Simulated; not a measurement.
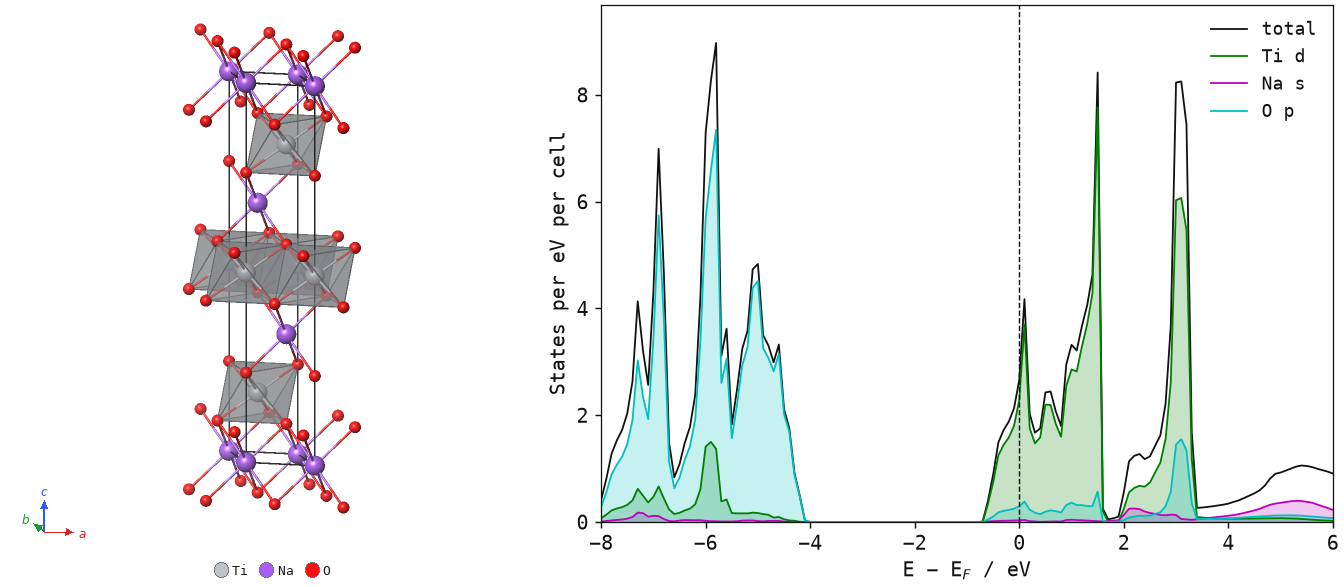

Density of states, beside the structure. Energies are counted from the Fermi level. The partial curves are projected on Löwdin-orthogonalised atomic shells.

System: NaTiO₂, space group R-3m (No. 166), 4 atoms in the primitive cell.

Space group R-3m:H (No. 166). a = 3.013 Å, b = 3.013 Å, c = 16.197 Å, α = 90.00°, β = 90.00°, γ = 120.00°
| atom | site | symmetry | x | y | z |
| --- | --- | --- | --- | --- | --- |
| Ti | 3b | -3m | 0.3333 | 0.6667 | 0.1667 |
| Na | 3a | -3m | 0.0000 | 0.0000 | 0.0000 |
| O | 6c | 3m | 0.0000 | 0.0000 | 0.2362 |

PBEsol, Ti d U = 5 eV, built-in PAW, no spin polarisation, no spin-orbit coupling, 10×10×10 k mesh in the self-consistent step, 420 eV cutoff, Fermi-Dirac smearing of 0.05 eV.

Metal or insulator, and how many states lie at the Fermi level?

Answer. It is a metal. The density of states is about 2.9 per eV and cell at the Fermi level (mean within 0.1 eV) and changes fast nearby: within 0.3 eV it runs from 1.7 to 4.2 per eV and cell.

Which states dominate at the Fermi level?

Answer. By projected weight, the states within 0.3 eV of the Fermi level are Ti d (87 %).

The density of states comes from the program's own step for it, whose mesh and broadening can differ from those of the self-consistent step. An odd number of electrons without spin polarisation forces a metal; a magnetic or distorted state may lie lower. The PAW data sets were made with another functional. The cell comes from a database of computed structures, and whether it is the stable form of this composition wasn't checked.

The run behind this (4 atoms in its input) took 12 s (wall time) on 2 threads of Arm Neoverse V2, with a peak memory of 0.56 GiB. The command was `dft run input.yaml --threads 2 --pin off --max-ram 5632MiB --backend cpu --events-out ev --progress --plain --runs-dir out`. The host was shared with other jobs. The program was a development build.
